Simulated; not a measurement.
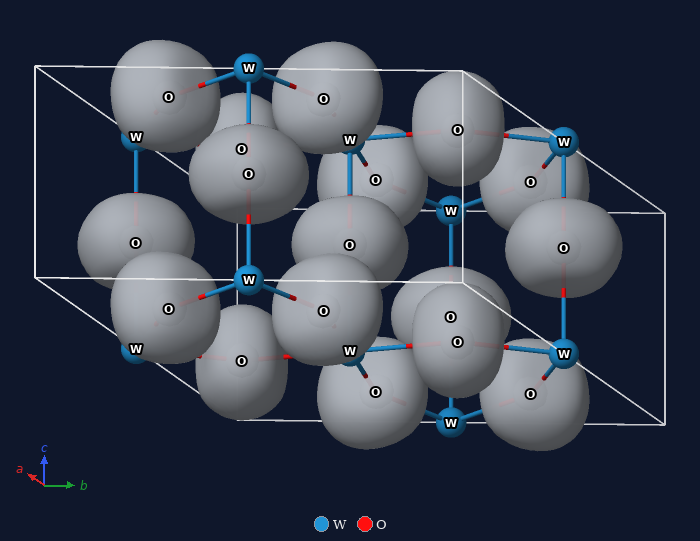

Figure 1: WO₃. Isosurface of the ELF at 0.6 (grey), seen at an oblique angle. Only the valence region is drawn (cores and ρ < 0.01 e/Å³ removed). Sticks mark near contacts.

Space group P6/mmm; computed pressure about 3 GPa in this cell.

Level of theory: Kohn-Sham DFT of a periodic cell, PBE, built-in PAW.

```
W O
1.0
     7.29800    0.00000    0.00000
    -3.64900    6.32025    0.00000
     0.00000    0.00000    3.89900
W O
3 9
Direct
  0.00000 0.50000 0.00000
  0.50000 0.50000 0.00000
  0.50000 0.00000 0.00000
  0.42400 0.21200 0.00000
  0.21200 0.78800 0.00000
  0.78800 0.57600 0.00000
  0.57600 0.78800 0.00000
  0.78800 0.21200 0.00000
  0.21200 0.42400 0.00000
  0.00000 0.50000 0.50000
  0.50000 0.50000 0.50000
  0.50000 0.00000 0.50000
```

Q: Identify the bonds, lone pairs and shells in this picture.

A: At this value the surface marks out nine regions wrapped around O (the valence shell of each), counted in one cell of 12 atoms. Regions shared between cells count once.

Values along the shortest contacts:
W–O (1.89 Å): the ELF peaks at about 0.80 in the valence shell of O, 0.5 Å from its nucleus, and drops to about 0.25 between the two atoms. W–O (1.95 Å): the ELF peaks at about 0.80 in the valence shell of O, 0.6 Å from its nucleus, and drops to about 0.20 between the two atoms.

Q: Does the calculation make it a metal, or give it a gap?

A: It is gapped, with a Kohn–Sham gap of 0.71 eV on the k-point mesh, an upper bound to the gap of this method.

Cost: a run of the PBE band structure behind this (12 atoms in its input) took 12 s on 4 threads of Arm Neoverse V2, with a peak memory of 0.97 GiB. Launch command: `dft run input.yaml --threads 4 --pin off --max-ram 11264MiB --backend cpu --events-out ev --progress --plain --runs-dir out`. The host was shared, so the time is rough. The program was a development build.
